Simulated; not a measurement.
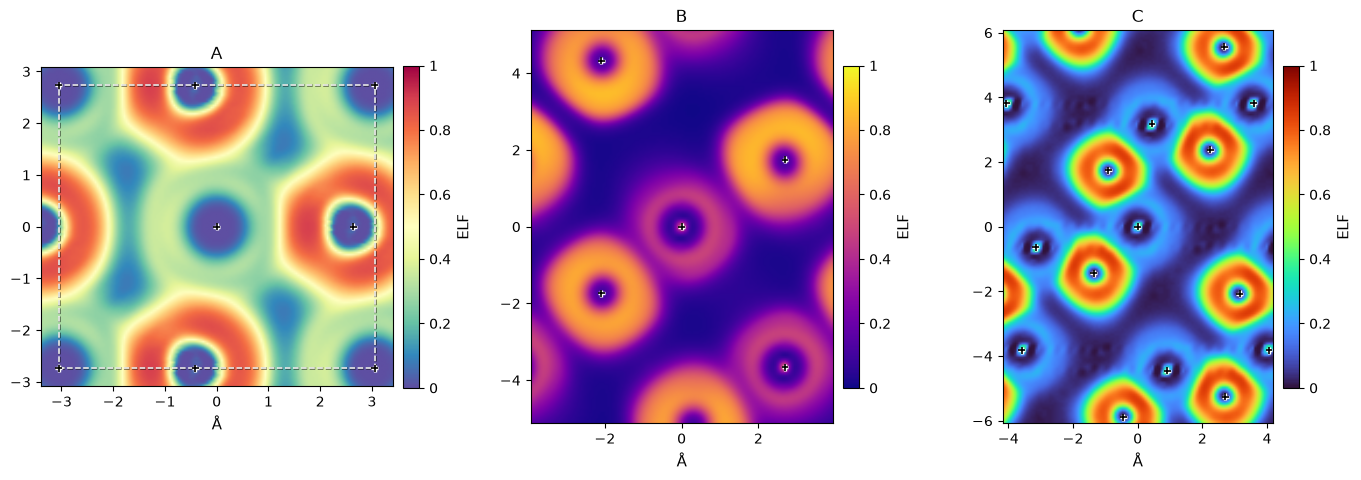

The ELF of 3 systems, each on a plane through atoms (crosses mark nuclei in the plane).

Theory: DFT PBE, scalar-relativistic, plane waves, PAW.

System 1: Bi2Se3, the (010) plane of the conventional cell. Space group Cm; changed on purpose from its base cell (atom 1 (Bi) moved -0.360 A towards its neighbour atom 5 (Se) at 2.851 A); not relaxed (largest force 1.9 eV/Å); computed pressure about 3 GPa in this cell.

```cif
data_structure
_symmetry_space_group_name_H-M 'P 1'
_symmetry_Int_Tables_number 1
_cell_length_a 7.1759
_cell_length_b 4.1430
_cell_length_c 9.8405
_cell_angle_alpha 90.000
_cell_angle_beta 104.068
_cell_angle_gamma 90.000
_cell_volume 283.78
loop_
_atom_site_label
_atom_site_type_symbol
_atom_site_fract_x
_atom_site_fract_y
_atom_site_fract_z
_atom_site_occupancy
Bi1 Bi 0.85187 0.50000 0.18188 1
Bi2 Bi 0.35187 0.00000 0.18188 1
Bi3 Bi 0.59920 0.00000 0.79760 1
Bi4 Bi 0.09920 0.50000 0.79760 1
Se1 Se 0.50000 0.50000 0.00000 1
Se2 Se 0.00000 0.00000 0.00000 1
Se3 Se 0.71170 0.50000 0.63510 1
Se4 Se 0.21170 0.00000 0.63510 1
Se5 Se 0.78830 0.00000 0.36490 1
Se6 Se 0.28830 0.50000 0.36490 1
```

System 2: SnP, the (11̄0) plane of the conventional cell. Space group I4mm; computed without spin polarisation.

System 3: GaN, the (11̄0) plane of the calculation cell. Space group P6₃mc; a cell that goes back to a database of computed crystals (as listed there, or changed since), not necessarily the ambient phase.

> Which map belongs to which system?

Panel A is system 2, SnP: the plane holds Sn and P. Sn–P (2.64 Å): the ELF peaks at about 0.90 in the valence shell of P, 0.9 Å from its nucleus, and is about 0.65 at the midpoint. Panel B is system 1, Bi2Se3: the plane holds Bi and Se. Bi–Se (2.72 Å): the ELF is about 0.40 at the midpoint. Panel C is system 3, GaN: the plane holds Ga and N. Ga–N (1.98 Å): the ELF peaks at about 0.85 in the valence shell of N, 0.7 Å from its nucleus, and is about 0.50 at the midpoint.

Wall time of the runs: PBE single point (2 runs, 5 to 36 atoms), 6.8 to 49 s each on 2 to 4 threads; PBE cell relaxation (2 atoms), 1.9 min on one thread. They ran on various AMD EPYC, Arm Neoverse and Intel Xeon processors. Launch command of the longest: `dft run input.yaml --threads 1 --pin off --max-ram 2560MiB --backend cpu --events-out ev --progress --plain --runs-dir out`. Each time covers all that its run computed. The hosts were shared, so the times are rough. The program was a development build.
